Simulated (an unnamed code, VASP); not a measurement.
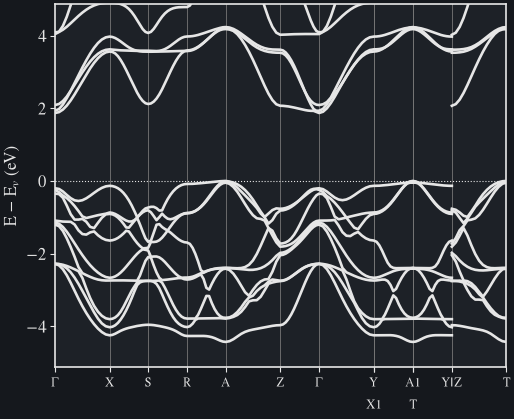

Band structure. Energies are counted from the top of the valence band.

**Which system does the plot belong to?**
A. zincblende CdTe, space group F-43m (No. 216), 2 atoms in the primitive cell (cubic a = 6.496 Å); PBEsol
B. BaTiO3, space group Amm2 (No. 38), 5 atoms in the primitive cell (a = 3.99 Å, b = 4.02 Å, c = 4.02 Å, α = 89.83°, β = 90.00°, γ = 90.00°); PBE
C. fcc Au, space group Fm-3m, 1 atom in the primitive cell (cubic a = 4.070 Å); LDA+U+SOC

B. A semiconductor. The gap along this path is 1.87 eV and indirect, from the valence-band top at A to the conduction-band bottom at Γ; the smallest direct gap is 2.07 eV, at Γ. At R the top valence band lies only 0.08 eV lower. The top valence level at A is a single band, not degenerate (spin aside). The next level lies only 0.01 eV lower. The top valence band spans 1.0 eV and the lowest conduction band 2.3 eV.

unnamed code; PBE, JTH PAW, no spin polarisation, no spin-orbit coupling, 7×7×7 k mesh, 1380 eV cutoff, Fermi-Dirac smearing of 0.05 eV.

This barium file gives pressures and gaps apart from those of other sets. LDA, GGA and most meta-GGA functionals understate gaps. The cell is at 4 GPa in this functional. In reduced coordinates of the cell that was run, X is (0, 0.499, −0.499), S is (0, 0, −0.5), R is (−0.5, 0, −0.5), A is (−0.5, 0.499, −0.499), Z is (−0.5, 0, 0), Y is (0, −0.5, −0.5), X1 is (0, −0.499, −0.501), A1 is (−0.5, −0.499, −0.501) and T is (−0.5, −0.5, −0.5).

Wall times: PBE band structure in the unnamed code (5 atoms), 82 s on 2 threads. Between them, the runs used 1 to 2 threads of various Arm Neoverse and Intel Xeon processors. The times give a sense of scale, and aren't a controlled comparison. The hosts were shared, and the unnamed code was a development build.
